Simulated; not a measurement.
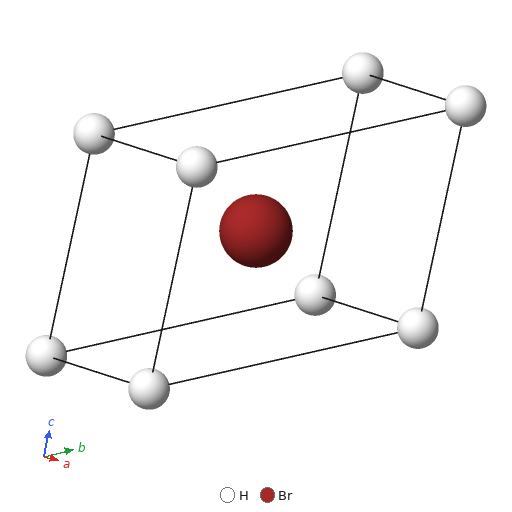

System: HBr, space group Fmmm (No. 69). The picture shows the cell.

Structure:
```yaml
crystal:
  lattice:
    - [0.00000, 2.82000, 3.03150]
    - [2.77750, 0.00000, 3.03150]
    - [2.77750, 2.82000, 0.00000]
  atoms:
    - { symbol: H, position: [0.00000, 0.00000, 0.00000] }
    - { symbol: Br, position: [0.50000, 0.50000, 0.50000] }
```

Computed with an electronic-structure code: all atoms of one element of a crystal moved along a line, all else fixed, by plane-wave density functional theory with PAW datasets, free energies less that of the undisturbed cell; scalar-relativistic. Level: LDA, no spin polarisation.

- wave cutoff: 420 eV
- k mesh: 14×14×14
- occupations: Gaussian
- smearing width: 0.15 eV
- k shift: (0, 0, 0) (mesh steps)
- start: as given
- moved element: Br
- direction: (1, 0, 0) (Cartesian unit vector)

Describe the result: the energy change against displacement. The displacement takes the values −0.20, −0.10, 0.00, 0.15 Å.

The energy falls on both sides, so the starting structure is a maximum along this path and is unstable to this distortion. The energy change is −0.0853 eV/cell at displacement −0.20 Å and −0.0481 eV/cell at 0.15 Å; the lowest computed point is at displacement −0.20 Å (−0.0853 eV/cell), at the edge of the range, so the minimum may lie beyond it; the curve passes over a maximum at 0.00 Å (0.0000 eV/cell).

| displacement (Å) | energy change (eV/cell) |
| --- | --- |
| −0.20 | −0.0853 |
| −0.10 | −0.0214 |
| 0.00 | 0.0000 |
| 0.15 | −0.0481 |

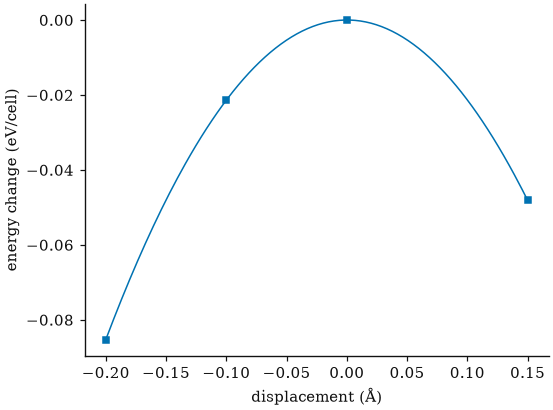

Keep in mind: reference crystal is not relaxed.

Run times: 4 of the runs behind this (LDA single point; inputs of 2 atoms) took 9.6 to 17 s of wall time each, on one thread (processor not recorded). Launch command: `dft run input.yaml --threads 1 --pin off --max-ram 1228MiB --backend cpu --events-out ev --progress --plain --runs-dir out`. The program was a development build.
